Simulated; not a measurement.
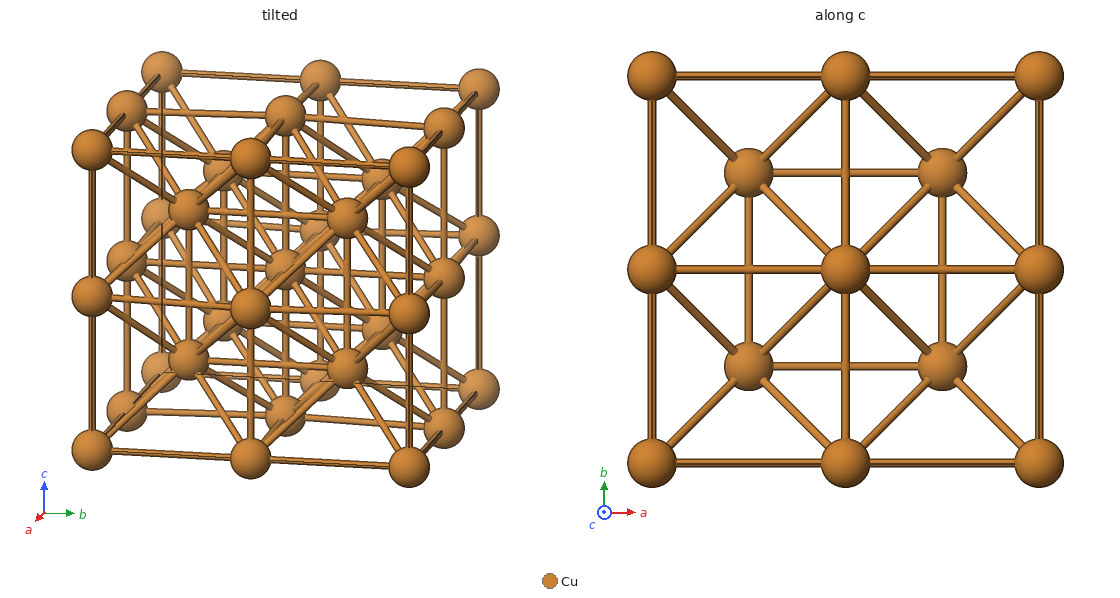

The image is a ball-and-stick drawing of a crystal, viewed slightly off an axis and along the c axis. Lines trace the edges of the conventional unit cell.

Cell parameters: a = 5.77 Å, b = 5.77 Å, c = 5.50 Å, α = 90.00°, β = 90.00°, γ = 90.00°.

The bonds drawn are Cu–Cu up to 2.89 Å (cut-off distances).

Q: How many atoms does the cell contain?

A: 16 (copper), counting shared atoms by their share.

Q: Give the crystal system and centring.

A: Body-centred tetragonal.

Q: Give the space group.

A: I4mm (No. 107), with Cu on 2a, Cu on 8c, Cu on 4b and Cu on 2a.

The initial geometry was a structure listed in the Materials Project. The cell was then strained or its atoms displaced on purpose. A calculation with the program used it as input.

Timing: the PBEsol single point behind this (8 atoms in its input) needed 26 s on 2 threads of Intel Xeon 6975P-C (Granite Rapids), with a peak memory of 1.2 GiB. The host was shared, and the program was a development build.
